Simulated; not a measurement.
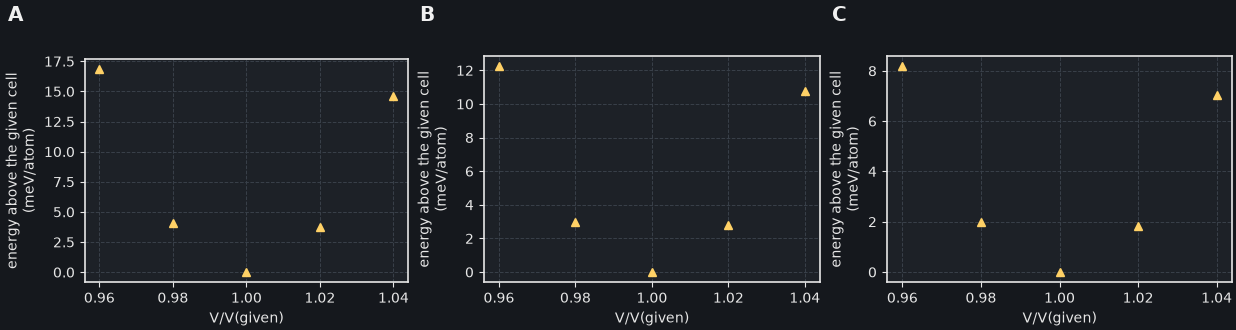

Each panel shows the energy above the given cell against V/V(given) for one of these solids: CdS, F-43m (No. 216), 24.7 Å³/atom; Hf₂CN, R-3m (No. 166), 11.8 Å³/atom; SiC, F-43m (No. 216), 10.3 Å³/atom.

Calculation: plane-wave density functional theory, PAW datasets, Gaussian smearing 0.05 eV: equation of state, the given zero-pressure cell scaled in volume with shape and atoms relaxed (as far as symmetry leaves them free). Level: PBEsol, no spin polarisation. The state reached is without moments.

**Which panel belongs to which solid?**

A is Hf₂CN (energy above the given cell from 0.00 meV/atom to 16.85 meV/atom); B is SiC (energy above the given cell from 0.00 meV/atom to 12.24 meV/atom); C is CdS (energy above the given cell from 0.00 meV/atom to 8.18 meV/atom).

For Hf₂CN, limits of the calculation: no spin-orbit coupling, which matters for these elements.

Timing: 15 of the runs behind this (inputs of 2 to 4 atoms) took 0.45 to 12 s of wall time each (median 0.81 s), on 4 threads of Arm Neoverse V1. The hosts were shared with other jobs. The program was a development build.
